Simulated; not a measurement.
## Two runs on SiC

System: SiC (P1, 4 atoms in the cell).
Method of run A: DFT PBE, scalar-relativistic, plane waves, PAW, no spin polarisation.

The structure derives from an entry of the Crystallography Open Database. Text and figures count atoms from 1; the logs count them from 0 in places.

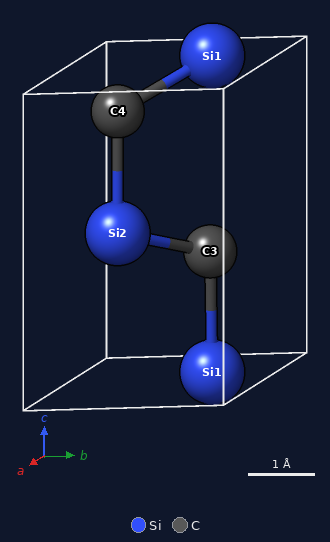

Figure 1. The structure (ball-and-stick view of the cell of the calculation, seen slightly off an axis; atoms are numbered from 1 in the order of the input). An atom can appear more than once, as a periodic image.

## The input, run A
```yaml
crystal:
  lattice:
    - [3.0759982064, 0.0, 0.0]
    - [-1.5379991032, 2.6638925888, 0.0]
    - [0.0, 0.0, 5.048]
  atoms:
    - { symbol: Si, position: [0.3333333333, 0.6666666667, 0.0] }
    - { symbol: Si, position: [0.6666666667, 0.3333333333, 0.5] }
    - { symbol: C, position: [0.3577156622, 0.6666666667, 0.385] }
    - { symbol: C, position: [0.6666666667, 0.3333333333, 0.885] }
basis:
  ecutwfc: 420
kpoints:
  mp_grid: { grid: [12, 12, 6] }
hamiltonian:
  xc: pbe
scf:
  occupations: { method: gaussian, width: 0.05 }
output:
  forces: true
  stress: true
  eigenvalues: true
```

Launched with:
```bash
dft run input.yaml --threads 2 --pin off --max-ram 5120MiB --backend cpu --events-out ev --progress --plain --runs-dir out
```

Hardware: 2 threads of Arm Neoverse V2, 24 GiB of memory available, shared host.

## Output, shortened to warnings, some set-up lines, iterations and results (run A)
```
Basis set: ecut = 420 eV, 785 PW (Γ), exchange–correlation on 48×48×72 points (8 copies of the dense FFT grid, shifted against one another)
Symmetry: 1 space group operations
k-points: 436 of 864 (time reversal used)
Initial density: superposition of atomic densities (neutral atoms: chi_scale 0, normalization atom), corrected by the library's trained network
[...]
SCF iter   1: F=—  HF=-1774.205952 eV  |F-HF|=—  |Δ(HF+E_count)|=         —  Δρ=2.45e-3  dr2=2.62e-3  ethr=1.77e-3  ⟨swp⟩=5.1  Hψ=34286  notcnv=0
SCF iter   2: F=—  HF=-1774.205907 eV  |F-HF|=—  |Δ(HF+E_count)|=   4.54e-5  Δρ=8.97e-4  dr2=1.99e-4  ethr=1.64e-5  ⟨swp⟩=2.3  Hψ=12321  notcnv=0
SCF iter   3: F=—  HF=-1774.205940 eV  |F-HF|=—  |Δ(HF+E_count)|=   3.29e-5  Δρ=3.91e-4  dr2=2.66e-5  ethr=1.24e-6  ⟨swp⟩=2.0  Hψ=7955  notcnv=0
SCF iter   4: F=—  HF=-1774.205970 eV  |F-HF|=—  |Δ(HF+E_count)|=   3.08e-5  Δρ=9.67e-5  dr2=4.09e-6  ethr=1.66e-7  ⟨swp⟩=2.0  Hψ=8348  notcnv=0
SCF iter   5: F=—  HF=-1774.205971 eV  |F-HF|=—  |Δ(HF+E_count)|=   8.35e-7  Δρ=2.80e-5  dr2=2.52e-7  ethr=2.55e-8  ⟨swp⟩=2.4  Hψ=7956  notcnv=0
SCF iter   6: F=-1774.205971 eV  HF=-1774.205971 eV  |F-HF|=7.03e-9  |Δ(HF+E_count)|=   1.87e-7  Δρ=4.94e-6  dr2=5.17e-9  ethr=6.25e-10  ⟨swp⟩=5.7  Hψ=26736  notcnv=0
SCF 1 converged in 6 iterations: F = -1774.205971 eV  dr2 = 5.17e-9
SCF converged after 6 iterations
Free energy (F): -1774.205971 eV
Harris-Foulkes:  -1774.205971 eV  (|F-HF|=7.03e-9)
Internal energy: -1774.205971 eV  (E = F + TS)
E sigma→0 (E₀):  -1774.205971 eV
Fermi energy:    10.960830 eV
--- Per-component energies (eV) ---
  E_band       = 57.451764
  E_kinetic    = 271.840849
  E_local      = -211.322432  (includes V_loc(G=0)·N_el)
  E_nonlocal   = 103.760692
  E_hartree    = 65.269205
  E_xc         = -211.151985
  E_vxc        = -218.926902  (∫ρ·V_xc dr)
  E_paw        = -1224.184553  (= ΣΔE_a)
  E_vpaw       = -18.438449  (= ΣTr[D̂ρ^β])
  E_aug_tail   = 0.000028  (compensation charges beyond the density's cutoff)
  E_ewald      = -568.417775
  E_smearing   = -0.000000  (= −TS)
  E_closure    = -0.000000  (closes the sum)
  Σ components = -1774.205971   (vs F -1774.205971, Δ=0.00e0)
--- Forces (eV/Å), atoms counted from 1 ---
  atom   1  Si     0.16507963    -0.00196964     0.76297582
  atom   2  Si     1.43418849    -0.17305170     0.85446132
  atom   3  C     -1.60787073     0.17789684    -0.86323717
  atom   4  C      0.00860134    -0.00287657    -0.75420661
  max |Σ_I F_I| component: 6.64e-6 eV/Å
--- Stress (GPa, compression-positive) ---
        6.069203      -3.259838       1.681525
       -3.259836       5.654553      -0.336492
        1.681525      -0.336493       0.556557
  P = ⅓ Tr σ = 4.0934 GPa (40.934 kbar)
```

The input of run B differs as follows (lines with − go, lines with + come):
```diff
-    - { symbol: C, position: [0.3577156622, 0.6666666667, 0.385] }
+    - { symbol: C, position: [0.3008235615, 0.6666666667, 0.385] }
-basis:
-  ecutwfc: 420
+  symmetry: { detect: false }
+  mixing: { preconditioner: local_kerker }
```

What does this change do to the results?

With the same functional and potentials, run B lies 11.7 meV per atom higher (other lines of the input change too). The gap on the mesh goes from 2.28 to 2.25 eV. The pressure goes from 4.09 to 4.40 GPa. The largest force goes from 1.834 to 2.375 eV/Å. The number of SCF iterations is the same.

## Output, shortened to warnings, some set-up lines, iterations and results (run B)
```
Basis set: ecut = 420 eV, 785 PW (Γ), exchange–correlation on 48×48×72 points (8 copies of the dense FFT grid, shifted against one another)
Symmetry: 1 space group operations
k-points: 436 of 864 (time reversal used)
Initial density: superposition of atomic densities (neutral atoms: chi_scale 0, normalization atom), corrected by the library's trained network
[...]
SCF iter   1: F=—  HF=-1774.158934 eV  |F-HF|=—  |Δ(HF+E_count)|=         —  Δρ=2.46e-3  dr2=2.62e-3  ethr=1.77e-3  ⟨swp⟩=5.1  Hψ=34248  notcnv=0
SCF iter   2: F=—  HF=-1774.158900 eV  |F-HF|=—  |Δ(HF+E_count)|=   3.45e-5  Δρ=9.49e-4  dr2=3.15e-4  ethr=1.64e-5  ⟨swp⟩=1.8  Hψ=9869  notcnv=0
SCF iter   3: F=—  HF=-1774.158974 eV  |F-HF|=—  |Δ(HF+E_count)|=   7.47e-5  Δρ=3.18e-4  dr2=3.10e-5  ethr=1.97e-6  ⟨swp⟩=2.0  Hψ=8717  notcnv=0
SCF iter   4: F=—  HF=-1774.158972 eV  |F-HF|=—  |Δ(HF+E_count)|=   2.79e-6  Δρ=4.13e-5  dr2=5.29e-7  ethr=1.93e-7  ⟨swp⟩=2.8  Hψ=9353  notcnv=0
SCF iter   5: F=-1774.158972 eV  HF=-1774.158972 eV  |F-HF|=3.13e-9  |Δ(HF+E_count)|=   1.20e-7  Δρ=7.02e-6  dr2=1.69e-8  ethr=3.30e-9  ⟨swp⟩=2.0  Hψ=7874  notcnv=0
SCF iter   6: F=-1774.158972 eV  HF=-1774.158972 eV  |F-HF|=7.27e-10  |Δ(HF+E_count)|=   6.95e-9  Δρ=1.27e-6  dr2=1.09e-9  ethr=1.06e-10  ⟨swp⟩=2.4  Hψ=18917  notcnv=0
SCF 1 converged in 6 iterations: F = -1774.158972 eV  dr2 = 1.09e-9
SCF converged after 6 iterations
Free energy (F): -1774.158972 eV
Harris-Foulkes:  -1774.158972 eV  (|F-HF|=7.27e-10)
Internal energy: -1774.158972 eV  (E = F + TS)
E sigma→0 (E₀):  -1774.158972 eV
Fermi energy:    10.972074 eV
--- Per-component energies (eV) ---
  E_band       = 57.429264
  E_kinetic    = 271.904723
  E_local      = -211.538550  (includes V_loc(G=0)·N_el)
  E_nonlocal   = 103.810769
  E_hartree    = 65.320877
  E_xc         = -211.167226
  E_vxc        = -218.944277  (∫ρ·V_xc dr)
  E_paw        = -1224.191215  (= ΣΔE_a)
  E_vpaw       = -18.445200  (= ΣTr[D̂ρ^β])
  E_aug_tail   = 0.000028  (compensation charges beyond the density's cutoff)
  E_ewald      = -568.298378
  E_smearing   = -0.000000  (= −TS)
  E_closure    = -0.000000  (closes the sum)
  Σ components = -1774.158972   (vs F -1774.158972, Δ=0.00e0)
--- Forces (eV/Å), atoms counted from 1 ---
  atom   1  Si    -0.22030184    -0.00345672     0.77093139
  atom   2  Si    -1.92077526    -0.30845607     0.93428320
  atom   3  C      2.15327136     0.31701832    -0.94984073
  atom   4  C     -0.01218731    -0.00510442    -0.75537787
  max |Σ_I F_I| component: 6.95e-6 eV/Å
--- Stress (GPa, compression-positive) ---
        6.651027       4.383117      -2.267360
        4.383115       5.921830      -0.600801
       -2.267361      -0.600802       0.641022
  P = ⅓ Tr σ = 4.4046 GPa (44.046 kbar)
```

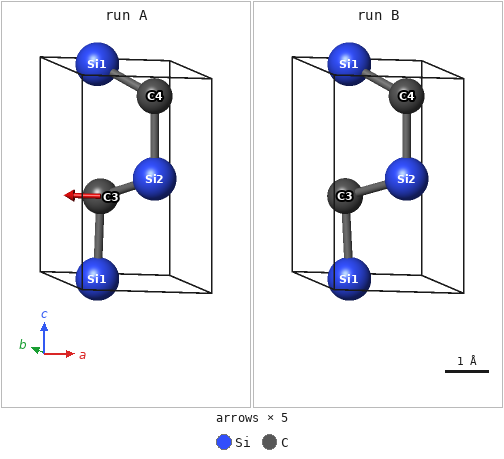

Figure 2. The two input geometries at one scale (ball-and-stick view of the cell of the calculation, seen slightly off an axis). The red arrows on the first give the shifts of the atoms relative to the cell, magnified 5 times. The largest move is that of C3, 0.17 Å. Si stays in place. The cell stays as it was. Among the contacts that change: Si2–C3 1.807 → 1.952 Å.

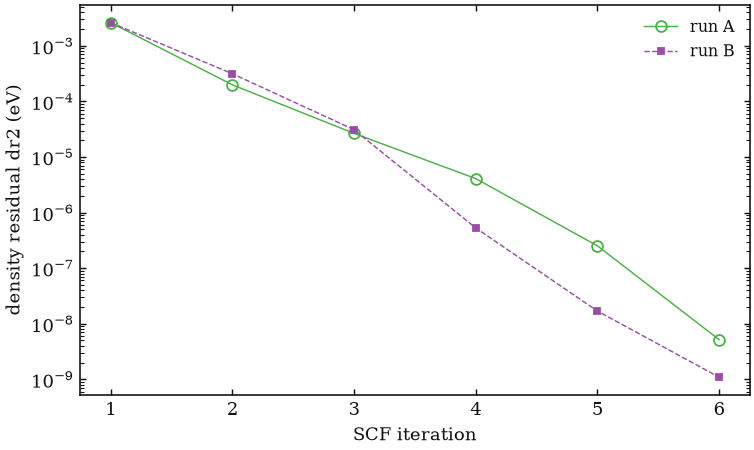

Figure 3. Convergence of the two runs: density residual dr2 against the SCF iteration. Run A takes 6 iterations in all, and run B takes 6.

## The two runs side by side

```csv
quantity,run A,run B
outcome,converged,converged
free energy per atom (eV),−443.5515,−443.5397
gap on the mesh (eV),2.28,2.25
pressure (GPa),4.09,4.40
largest force (eV/Å),1.834,2.375
SCF iterations,6,6
irreducible k-points,436,436
plane waves at Γ,785,785
wall time (shared host),11 s,10 s
```
